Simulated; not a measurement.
# Ti5Si: what the fields show

```cif
data_structure
_symmetry_space_group_name_H-M 'P 1'
_symmetry_Int_Tables_number 1
_cell_length_a 4.4914
_cell_length_b 4.4914
_cell_length_c 5.5337
_cell_angle_alpha 90.000
_cell_angle_beta 90.000
_cell_angle_gamma 120.000
_cell_volume 96.67
loop_
_atom_site_label
_atom_site_type_symbol
_atom_site_fract_x
_atom_site_fract_y
_atom_site_fract_z
_atom_site_occupancy
Ti1 Ti 0.00000 0.00000 0.74547 1
Ti2 Ti 0.00000 0.00000 0.25453 1
Ti3 Ti 0.33333 0.66667 0.00000 1
Ti4 Ti 0.33333 0.66667 0.50000 1
Ti5 Ti 0.66667 0.33333 0.00000 1
Si1 Si 0.66667 0.33333 0.50000 1
```

Space group P-6m2; a cell that goes back to a database of computed crystals (as listed there, or changed since), not necessarily the ambient phase; computed without spin polarisation.

The calculation used DFT r2SCAN, scalar-relativistic, plane waves, PAW.

In a PAW calculation such maps are meaningful between the atoms, not at the nuclei.

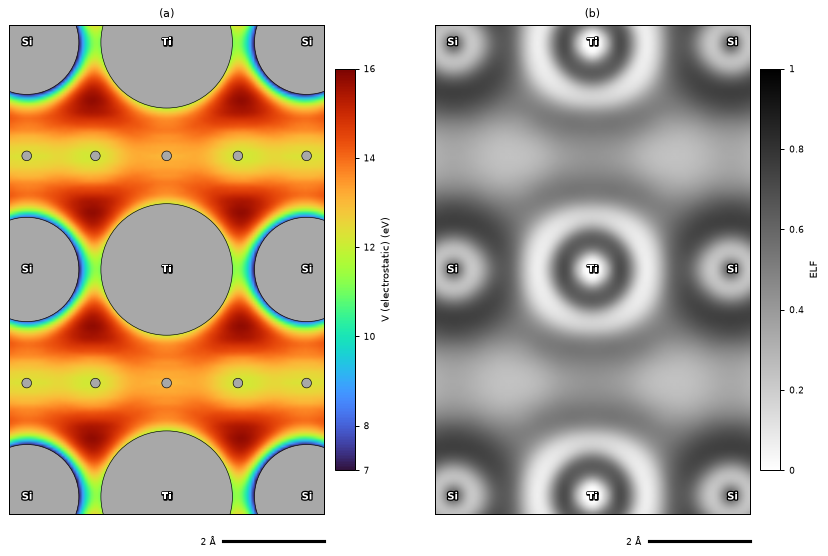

Figure 1. (a) electrostatic potential (local pseudopotential plus Hartree) felt by an electron; (b) electron localisation function on the (11̄0) plane of the conventional cell. Grey discs cover the atomic cores in the potential map.

What do the fields say about this system?

- The section cuts through Ti and Si sites.
- Ti–Si (2.77 Å): the ELF peaks at about 0.65 in the valence shell of Si, 1.0 Å from its nucleus, and is about 0.30 at the midpoint.
- The features right at Ti lie inside the PAW spheres, where the map follows smoothed inner orbitals and isn't to be read closely.
- Outside the cores the potential energy rises away from the atoms and is highest about 1.7 Å from the nearest atoms; its zero is arbitrary.

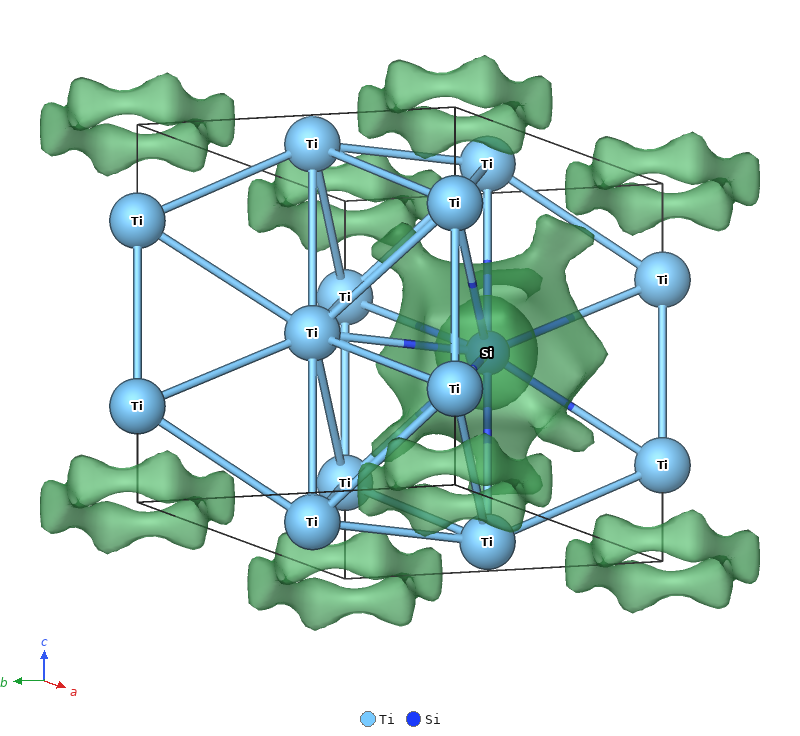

Figure 2. Isosurface of the electron localisation function at 0.6 (green), seen at an oblique angle. Core shells and regions of very low density are left out. Sticks mark near contacts.

Where are the electrons localised?

At this value the surface marks out one region between bonded Ti–Ti atoms and one region wrapped around Si (its valence shell), counted in one cell of 6 atoms. Regions shared between cells count once.


Ti–Ti (2.59 Å): the ELF is about 0.10 at the midpoint; no localised pair shows between them. Ti–Si (2.59 Å): the ELF peaks at about 0.65 in the valence shell of Si, 0.9 Å from its nucleus, and is about 0.30 at the midpoint.

Does the calculation give a band gap?

It is metallic or semimetallic at this level of theory: no gap opens.

The r2SCAN cell relaxation behind this (6 atoms in its input) needed 13 min of wall time on one thread of Intel Xeon at 2.5 GHz (Skylake/Cascade Lake), with a peak memory of 0.88 GiB. Command: `dft run input.yaml --threads 1 --pin off --max-ram 2560MiB --backend cpu --events-out ev --progress --plain --runs-dir out`. The host was shared with other jobs. The program was a development build.
